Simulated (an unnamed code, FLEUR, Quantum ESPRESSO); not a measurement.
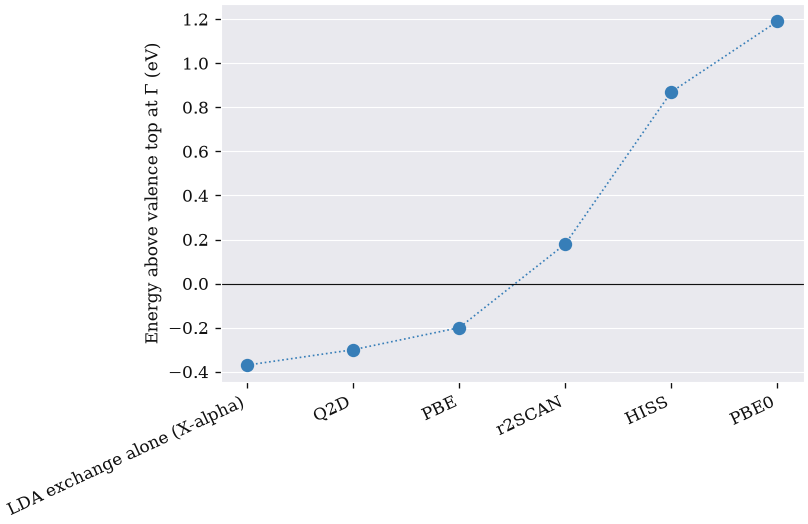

Lowest conduction level at Γ, counted from the valence-band top at Γ, by several methods on one cell of diamond-type Sn, space group Fd-3m (No. 227), 2 atoms in the primitive cell; cubic a = 6.335 Å. All runs are without spin-orbit coupling and carry no moments. The cell is at 8 GPa in PBE. A negative value at Γ means that the s-like level, then filled, lies under the p-like triplet: the bands are inverted and there is no gap. In some of the methods the smallest gap lies off these points.

Which methods leave a gap at Γ?

Answer. r2SCAN (0.18 eV), HISS (0.87 eV) and PBE0 (1.19 eV); under LDA exchange alone (X-alpha), Q2D and PBE the bands are inverted and the gap is closed.

How do the methods rank at Γ?

Answer. From low to high: LDA exchange alone (X-alpha) −0.37, Q2D −0.30, PBE −0.20, r2SCAN 0.18, HISS 0.87, PBE0 1.19 eV. Too close to rank are LDA exchange alone (X-alpha) against Q2D (different programs, potentials and cutoffs) and Q2D against PBE (different programs, potentials and cutoffs).

| method | program | Γ (eV) |
| --- | --- | --- |
| LDA exchange alone (X-alpha) | FLEUR | −0.37 |
| Q2D | Quantum ESPRESSO | −0.30 |
| PBE | unnamed code | −0.20 |
| r2SCAN | unnamed code | 0.18 |
| HISS | unnamed code | 0.87 |
| PBE0 | unnamed code | 1.19 |

Settings. LDA exchange alone (X-alpha): all-electron, 7×7×7 k mesh, Fermi-Dirac smearing of 0.05 eV (FLEUR MaX-R8.1 (later development tree)). Q2D: PseudoDojo 0.4.1 SR PBE standard, 7×7×7 k mesh, 980 eV cutoff, Fermi-Dirac smearing of 0.05 eV (Quantum ESPRESSO). PBE: unnamed-code PAW, 7×7×7 k mesh, 420 eV cutoff, Fermi-Dirac smearing of 0.05 eV (unnamed code). r2SCAN: unnamed-code PAW, 7×7×7 k mesh, 500 eV cutoff, Fermi-Dirac smearing of 0.05 eV (unnamed code). HISS: unnamed-code PAW, 4×4×4 k mesh, 420 eV cutoff, Fermi-Dirac smearing of 0.05 eV (unnamed code). PBE0: unnamed-code PAW, 4×4×4 k mesh, 420 eV cutoff, Fermi-Dirac smearing of 0.05 eV (unnamed code).

These are six of the 27 methods that were run on this cell. Runs that lie over 0.07 eV from the median of the programs for their method weren't drawn. The runs come from different programs and meshes, which adds differences of its own. Spin-orbit coupling is left out, which matters for Sn. This isn't the form of Sn at room conditions, which is tetragonal (white tin). r2SCAN, HISS and PBE0: the PAW data sets were made with another functional. HISS and PBE0: the k mesh is coarse, so the values aren't converged, least of all with exact exchange. Q2D: the potentials were made for another functional. LDA, GGA and most meta-GGA functionals understate gaps. Over all k points computed the smallest gap is 0.83 eV in HISS, from the valence top at Γ to the conduction bottom at L.

Wall-clock times with 2 atoms in the input: PBE single point in the unnamed code, 2.2 s on one thread; r2SCAN single point in the unnamed code, 4.4 s on one thread; PBE0 single point in the unnamed code, 8.6 s on one NVIDIA H100 GPU, with 2 threads; HISS single point in the unnamed code, 16 s on 2 threads. They ran on 1 to 2 threads of various AMD EPYC, Arm Neoverse and Intel Xeon processors, plus one NVIDIA H100 GPU for one of the runs. This isn't a like-for-like benchmark. The hosts were shared, and the unnamed code was a development build. The version of Quantum ESPRESSO was 7.5.
